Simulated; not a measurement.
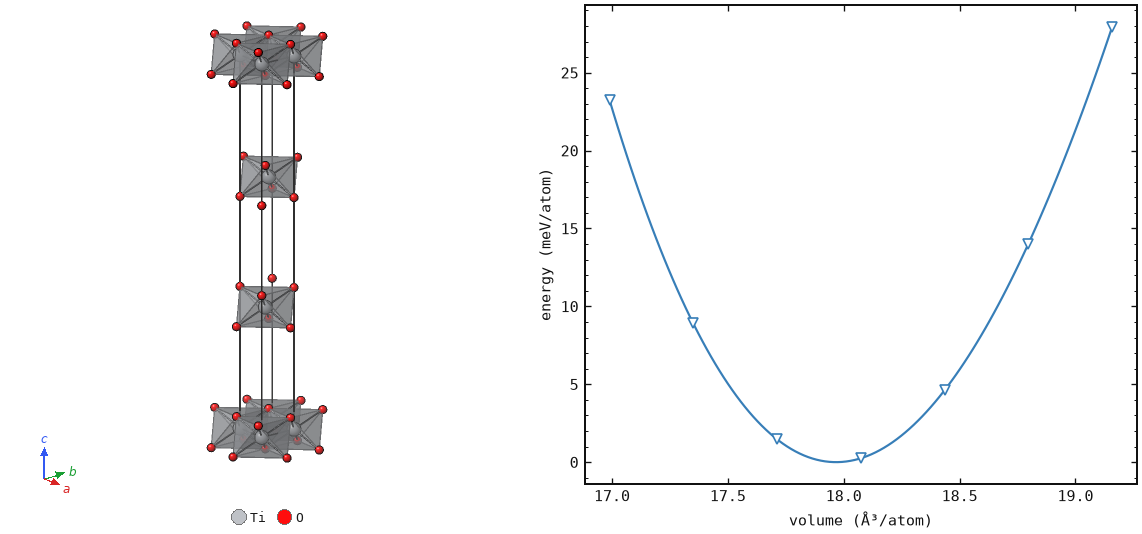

The picture above shows the energy against volume for TiO₂, space group R-3m (No. 166). The conventional cell is drawn beside the plot.

Structure:
```
CELL_PARAMETERS angstrom
1.49733 0.86448 6.98154
-1.49733 0.86448 6.98154
0.00000 -1.72897 6.98154
ATOMIC_POSITIONS crystal
Ti 0.00000 0.00000 0.00000
O 0.37953 0.37953 0.37953
O 0.62047 0.62047 0.62047
```

How it was computed, with an electronic-structure code: all-electron LAPW DFT, no spin polarisation; energies at scaled volumes of the given cell, shape and fractions fixed, counted from the fit's minimum, third-order Birch-Murnaghan fit. Level: PBE.

```csv
setting,value
k mesh,10×10×10
occupations,Fermi–Dirac
smearing width,0.05 eV
potentials,"all electron LAPW, scalar relativistic"
program settings,basis error eV/atom 0.001
```

From this curve and the settings, what does the calculation give for the pressure at the same points?

The pressure falls from 8.00 GPa at volume 16.99 Å³/atom to −7.10 GPa at 19.16 Å³/atom, and changes sign near 17.97 Å³/atom.

| volume (Å³/atom) | pressure (GPa) |
| --- | --- |
| 16.99 | 8.00 |
| 17.35 | 4.77 |
| 17.71 | 1.87 |
| 18.07 | −0.74 |
| 18.44 | −3.09 |
| 18.80 | −5.20 |
| 19.16 | −7.10 |

Keep in mind: the atomic fractions, and in a volume scan the shape, are frozen while scaling, which makes layered, chain and framework solids too stiff.

Cost: the PBE equation of state behind this (3 atoms in its input) took 9 min of wall time on 2 threads of AMD EPYC 7R43 (Zen 3). The host was shared with other jobs. The program was a development build.
